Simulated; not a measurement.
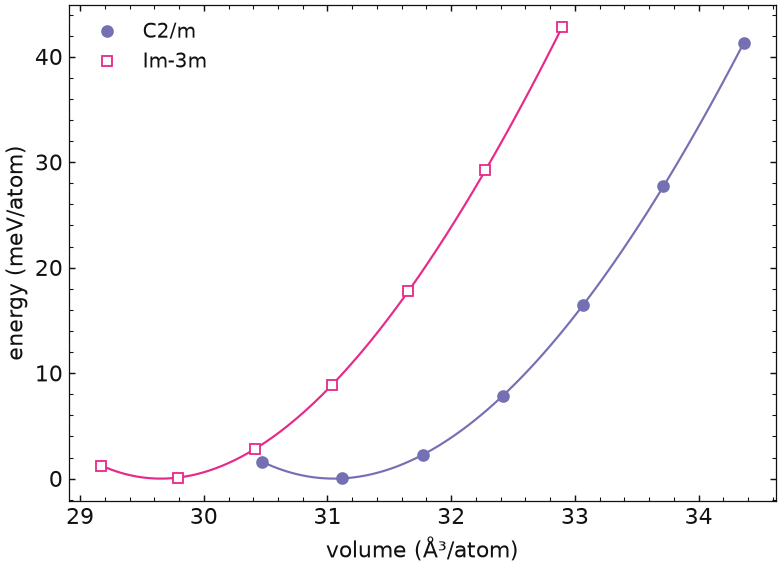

Plotted: energy against volume, with one curve for each structure, for Pb. Each energy curve has its own zero, so the curves don't rank the structures.

How it was computed, with an electronic-structure code: all-electron LAPW DFT, no spin polarisation; energies at scaled volumes of the given cell, shape and fractions fixed, counted from the fit's minimum, third-order Birch-Murnaghan fit. Level: PBEsol.

- occupations: Fermi–Dirac
- smearing width: 0.05 eV
- potentials: all electron LAPW, scalar relativistic

Settings that differ: C2/m: k mesh 9×9×5; Im-3m: k mesh 9×9×9.

Order the curves by fitted equilibrium volume, smallest first.

Im-3m 29.653, C2/m 31.052 Å³/atom.

Order the curves by fitted bulk modulus, smallest first.

C2/m 45.6, Im-3m 48.9 GPa.

Limits of the calculation: spin-orbit coupling left out, heavy elements; the atomic fractions, and in a volume scan the shape, are frozen while scaling, which makes layered, chain and framework solids too stiff.

The computed values:

C2/m:
| volume (Å³/atom) | energy (meV/atom) |
| --- | --- |
| 30.47 | 1.60 |
| 31.12 | 0.02 |
| 31.77 | 2.26 |
| 32.42 | 7.86 |
| 33.07 | 16.46 |
| 33.71 | 27.70 |
| 34.36 | 41.28 |

Im-3m:
| volume (Å³/atom) | energy (meV/atom) |
| --- | --- |
| 29.17 | 1.24 |
| 29.79 | 0.11 |
| 30.41 | 2.80 |
| 31.03 | 8.84 |
| 31.65 | 17.78 |
| 32.27 | 29.22 |
| 32.90 | 42.79 |

Cost: of two timed runs behind this (PBEsol equation of state), the shorter took 21 s of wall time and the longer 2.8 min, on one thread of Arm Neoverse V2 or Intel Xeon Platinum 8488C (Sapphire Rapids). The hosts were shared with other jobs. The program was a development build.
